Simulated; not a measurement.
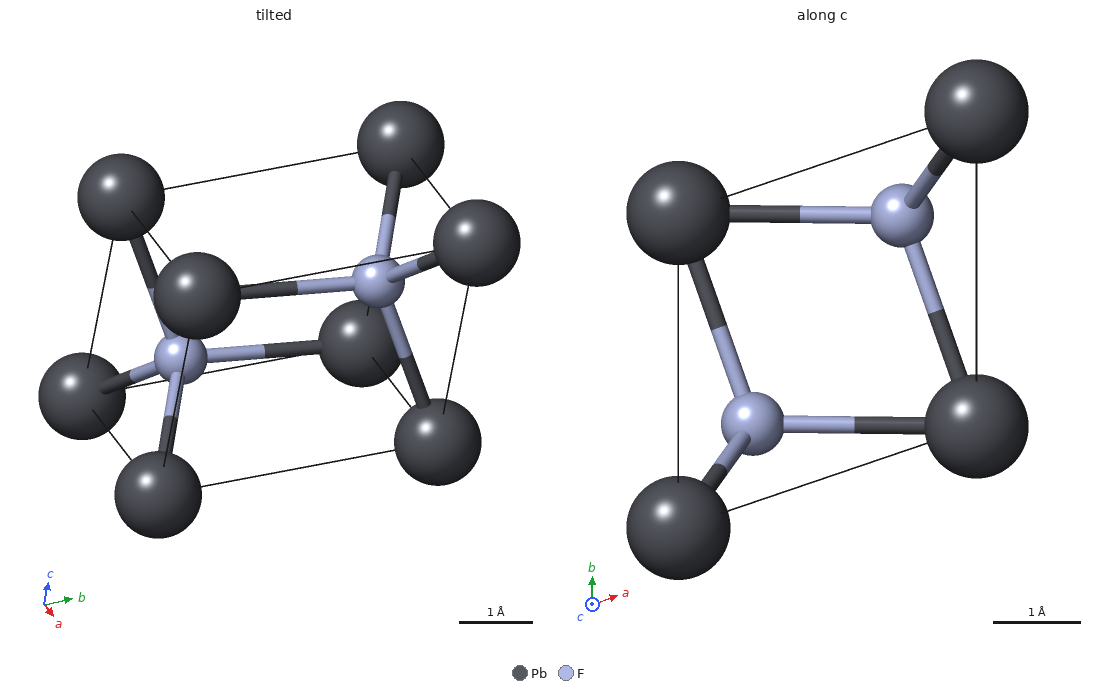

An orthographic ball-and-stick view of the structure, slightly off an axis and along the c axis. The lines enclose the simulation cell; boundary atoms appear with their images.

The input file of the run:
```yaml
crystal:
  lattice:
    - [0.0, 3.0212209756, 2.9458082836]
    - [2.9458082836, 0.0, 2.9458082836]
    - [2.9458082836, 3.0212209756, 0.0]
  atoms:
    - { symbol: Pb, position: [0.0, 0.0, 0.0] }
    - { symbol: F, position: [0.25, 0.25, 0.25] }
    - { symbol: F, position: [0.75, 0.75, 0.75] }
kpoints:
  mp_grid: { grid: [8, 8, 8] }
  band_path:
    path:
      - [0.0, 0.0, 0.0]
      - [0.5, 0.0, 0.5]
      - [0.625, 0.25, 0.625]
      - [0.375, 0.375, 0.75]
      - [0.5, 0.5, 0.5]
      - [0.5, 0.25, 0.75]
      - [0.286458, -0.213542, -0.5]
      - [0.0, 0.5, 0.5]
    npoints: 1
hamiltonian:
  xc: pbe
scf:
  occupations: { method: fermi_dirac, width: 0.02 }
  n_extra_bands: 4
output:
  forces: true
  stress: true
  eigenvalues: true
```
Run as:
```sh
dft run input.yaml --threads 4 --pin off --max-ram 5529MiB --backend cpu --events-out ev --progress --plain --runs-dir out
```

Level of theory and settings: DFT, PBE, plane waves, PAW, an energy cutoff of 420 eV, k-grid 8×8×8, Fermi-Dirac smearing of 0.02 eV, no spin polarisation.

Question: How large a gap does the method give, if there is one?

Answer: An insulator at this level, with a gap of 4.36 eV, indirect; the smallest direct gap is 4.53 eV.

Question: How far is the cell from zero pressure?

Answer: The computed pressure is 2.1 GPa (compressed: it would expand).

The initial geometry was a structure based on an entry of the Crystallography Open Database. The cell was then strained or its atoms displaced on purpose. A calculation with the program used it as input.

Cost: the PBE single point behind this (3 atoms in its input) took 2 s of wall time on 4 threads of Arm Neoverse N1, with a peak memory of 0.36 GiB. The host was shared, so the time is rough. The program was a development build.
